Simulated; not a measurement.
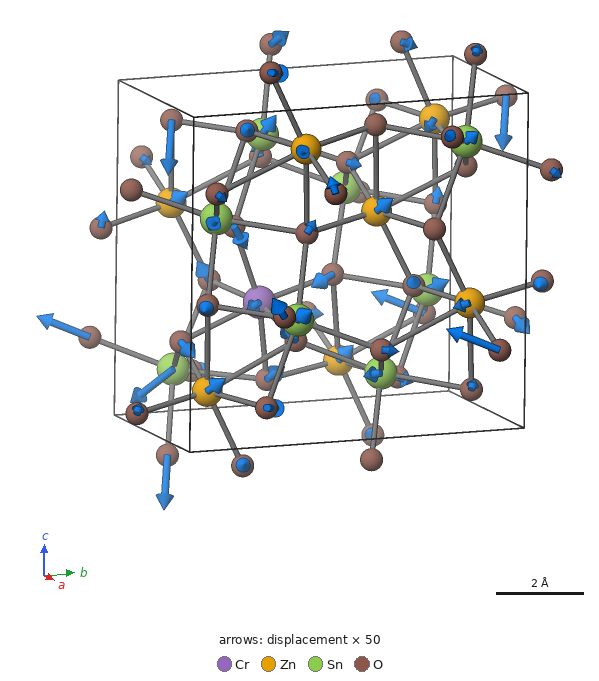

This is a relaxation of a defect cell of composition Zn7CrSn8O24 (cell charge −1). The starting structure is drawn; blue arrows show the displacements, 50 times their true length.

Style: ball-and-stick. Shown: the cell of the calculation, slightly off an axis.

Case: Cr on a Zn site (c), charge -1, atoms relaxed at the host's cell.

All numbers below come from DFT PBE, scalar-relativistic, plane waves, PAW. Settings: plane-wave cutoff 420 eV; k-point mesh 2 × 2 × 2; occupations gaussian; smearing width 0.01 eV; mesh shifted by (0.5, 0.5, 0.5); collinear spin; atoms relaxed in a fixed cell; force threshold 0.025 eV/Å; at most 45 steps.

Question: What happened in the run?

Answer: After 4 geometry steps the energy has fallen by 20.9 meV per cell of the calculation. The largest force component goes from 0.16 to 0.015 eV/Å. The atom that moves furthest is a Sn atom (0.030 Å along [−1 −1 −1]). By element the largest moves are Sn 0.030 Å, O 0.027 Å, Zn 0.012 Å, Cr 0.009 Å. The cell stays as it was. Some distances before and after: O–Zn 2.288 → 2.262 Å, O–Sn 2.225 → 2.243 Å, O–Sn 2.061 → 2.076 Å, O–Zn 2.337 → 2.323 Å. Cost: 82 s on 4 threads of Intel(R) Xeon(R) 6975P-C (Granite Rapids), with other jobs on the host, peak memory 2.3 GiB.

Limits of the set-up: the periodic images lie only 7.8 Å apart, so the values are limited by the cell's size; the cell is charged, on a uniform background, and energies carry no finite-size correction.
